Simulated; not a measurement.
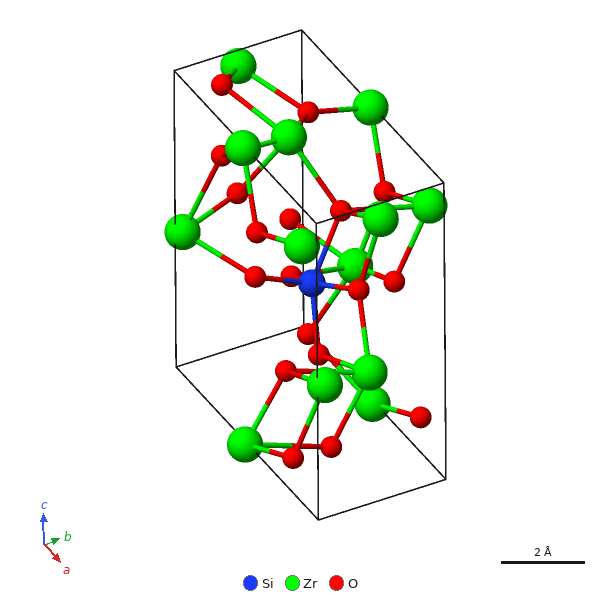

A ball-and-stick rendering, viewed slightly off an axis. The frame is the supercell; atoms at its boundary are shown with their periodic copies. The host is ZrO2, in a cell of 24 sites, and the cell is neutral.

### How does this supercell depart from the perfect host?

Silicon on a zirconium site (a substitutional impurity). It is bonded to five O at about 1.7 to 1.9 Å. Some metal-metal contacts may not be counted.

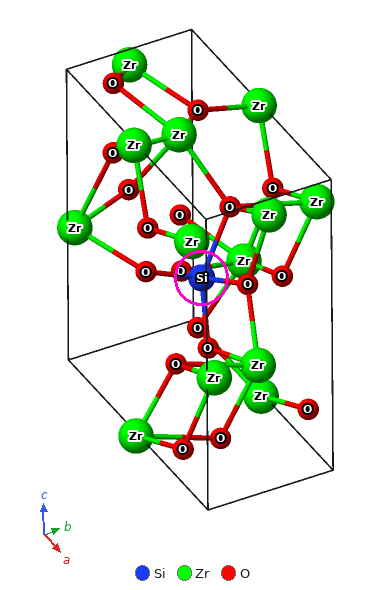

The same cell with a ring at the defect's site.

The atoms were relaxed in the host's cell with the program, DFT PBEsol, scalar-relativistic, plane waves, PAW.

Time and hardware: the PBEsol relaxation behind this (24 atoms in its input) took 27 s on 8 threads of Arm Neoverse V1, with a peak memory of 0.92 GiB. The machine was shared, and the program was a development build.
